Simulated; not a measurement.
The calculation's input:

```
crystal:
  lattice:
    - [3.5230547267, 0.0, 0.0]
    - [0.0, 3.5230547267, 0.0]
    - [0.0, 0.0, 3.5230547267]
  atoms:
    - { symbol: Ni, position: [0.5, 0.5, 0.0], spin: 1.0 }
    - { symbol: Ni, position: [0.5, 0.0, 0.5], spin: 1.0 }
    - { symbol: Ni, position: [0.0, 0.5, 0.5], spin: 1.0 }
    - { symbol: Al, position: [0.0, 0.0, 0.0] }
hamiltonian:
  xc: lda
  pseudopotentials: { kind: paw }
magnetization:
  spin_polarized: true
kpoints:
  mp_grid: { grid: [8, 8, 8] }
scf:
  occupations: { method: fermi_dirac, width: 0.05 }
output:
  forces: true
  stress: true
  write_density: true
  write_potential: true
  elf: true
  volumetric_format: npy
relax:
  f_tol: 0.01
  max_steps: 40
  cell: { stress_tol: 0.05 }
```

Command:

```sh
dft run input.yaml --threads 2 --pin off --max-ram 5632MiB --backend cpu --events-out ev --progress --plain --runs-dir out
```

Below, planes, directions and counts refer to the conventional cell (a = 3.48 Å, b = 3.48 Å, c = 3.48 Å, α = 90.00°, β = 90.00°, γ = 90.00°).

The fields are those of the run's last geometry, not of the input's.

Space group Pm-3m; a cell that goes back to a database of computed crystals (as listed there, or changed since), not necessarily the ambient phase; spin-polarised.

Computed with Kohn-Sham DFT of a periodic cell, LDA, built-in PAW.

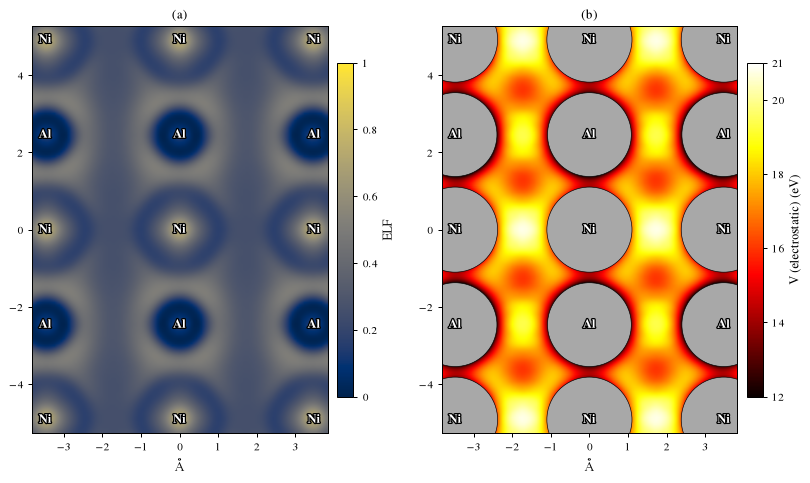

AlNi₃. (a) ELF; (b) electrostatic potential (local pseudopotential plus Hartree) felt by an electron on the (110) plane of the conventional cell. Grey discs cover the atomic cores in the potential map.

> Read the bonding off the picture.

Atoms in the plane: Ni and Al.
Al–Ni (2.46 Å): the ELF is about 0.35 at the midpoint.
The features right at Ni lie inside the PAW spheres, where the map follows smoothed inner orbitals and isn't to be read closely.
Outside the cores the potential energy rises away from the atoms and is highest about 1.7 Å from the nearest atoms; its zero is arbitrary.

The LDA cell relaxation behind this (4 atoms in its input) took 12 s (wall time) on 2 threads of Intel Xeon Platinum 8488C (Sapphire Rapids), with a peak memory of 0.44 GiB. The host was shared, and the program was a development build.
